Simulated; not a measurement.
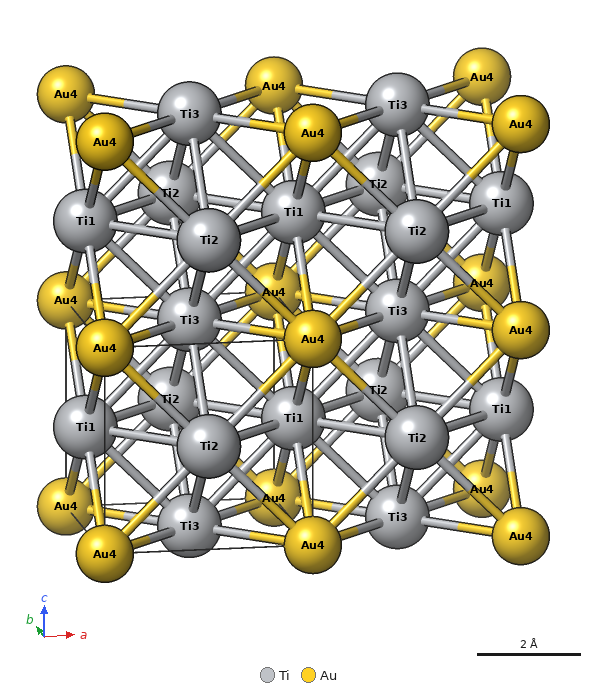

The starting point is a symmetric starting cell of Ti3Au. A ball-and-stick model of the cell of the calculation, repeated 2 × 1 × 2 with one cell outlined, seen slightly off an axis.

Method: DFT PBE, scalar-relativistic, plane waves, PAW. Set-up: plane-wave cutoff 420 eV; k-point mesh 10 × 10 × 10; occupations gaussian; smearing width 0.1 eV; no spin polarisation.

The variant: All lengths are scaled by +2.4 % (volume +7.5 %), the atoms keeping their fractional coordinates. No relaxation follows. The starting cell wasn't computed here and needn't be at equilibrium, so pressure and forces aren't due to the change alone.

Input file:
```yaml
crystal:
  lattice:
    - [4.24768916, 0.0, 0.0]
    - [0.0, 4.24768916, 0.0]
    - [0.0, 0.0, 4.24768916]
  atoms:
    - { symbol: Ti, position: [0.0, 0.5, 0.5] }
    - { symbol: Ti, position: [0.5, 0.0, 0.5] }
    - { symbol: Ti, position: [0.5, 0.5, 0.0] }
    - { symbol: Au, position: [0.0, 0.0, 0.0] }
basis:
  ecutwfc: 420
kpoints:
  mp_grid: { grid: [10, 10, 10] }
hamiltonian:
  xc: pbe
scf:
  occupations: { method: gaussian, width: 0.1 }
output:
  forces: true
  stress: true
  eigenvalues: true
  write_density: true
  write_potential: true
  elf: true
  volumetric_format: npy
```

Launched with:
```bash
dft run input.yaml --threads 1 --pin off --max-ram 1331MiB --backend cpu --events-out ev --progress --plain --runs-dir out
```

Question: Predict the response.

Answer: The pressure is −12.7 GPa (not all of it need come from the change, since the unchanged cell can be under pressure at this level too). All forces vanish by symmetry. Some distances before and after: Au–Ti 2.932 → 3.004 Å, Ti–Ti 2.932 → 3.004 Å. The space group stays Pm-3m (No. 221).

The changed structure in the same view:

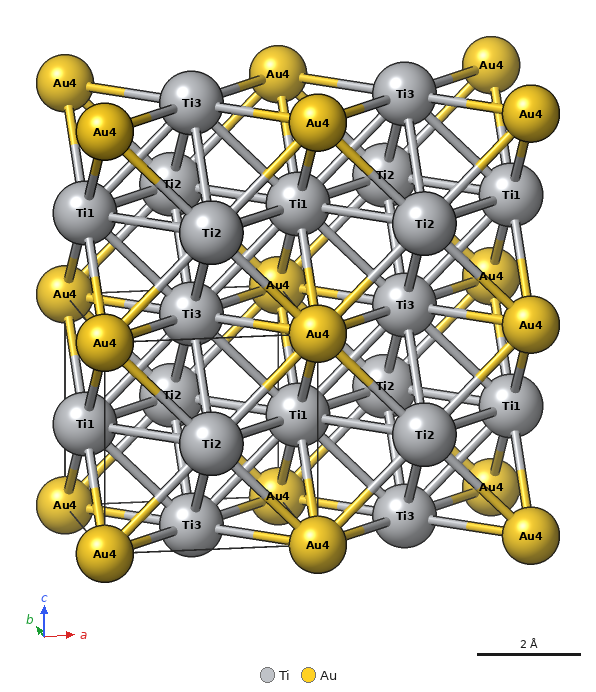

Run time: the PBE single point behind this (4 atoms in its input) took 27 s of wall time on one thread (processor not recorded). The program was a development build.
